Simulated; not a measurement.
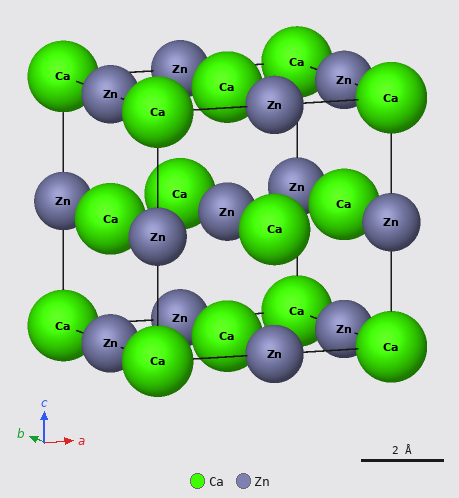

This is a crystal of CaZn (set up in Fm-3m) in its unrelaxed database cell. The picture is a spheres-only view of the conventional cell (4 times the calculation's cell), seen slightly off an axis. Lengths and directions refer to the drawn axes.

Theory: DFT PBE, scalar-relativistic, plane waves, PAW. (plane-wave cutoff 420 eV; occupations gaussian; smearing width 0.1 eV; no spin polarisation) The k-mesh is chosen for each cell (12×12×12, 10×10×10).

Now this is done to it. Atoms are displaced by 0.11 Å: Ca 0.11 Å along +a, Zn 0.11 Å along −a. No relaxation follows.

> What is the effect?

The pressure goes from −0.2 to 0.2 GPa. The principal stresses (compression positive) are 1.3 GPa along a and −0.4 GPa across it. The largest forces, 0.55 eV/Å, act on Ca and Zn; on the Ca atom it points along −a. The forces point straight back along the displacements (cosine −1.00). Some distances before and after: Ca–Zn 3.089 → 2.864 to 3.314 Å. The space group (tolerance 0.01 Å) goes from Fm-3m (No. 225) to I4mm (No. 107).

The changed structure in the same view:

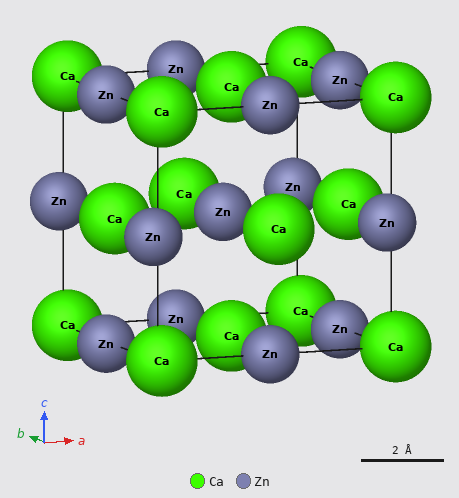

Run times: of two timed runs behind this (PBE single point; inputs of 2 atoms), the shorter took 6.1 s of wall time and the longer 10 s, on one thread (processor not recorded). Launch command: `dft run input.yaml --threads 1 --pin off --max-ram 1331MiB --backend cpu --events-out ev --progress --plain --runs-dir out`. The program was a development build.
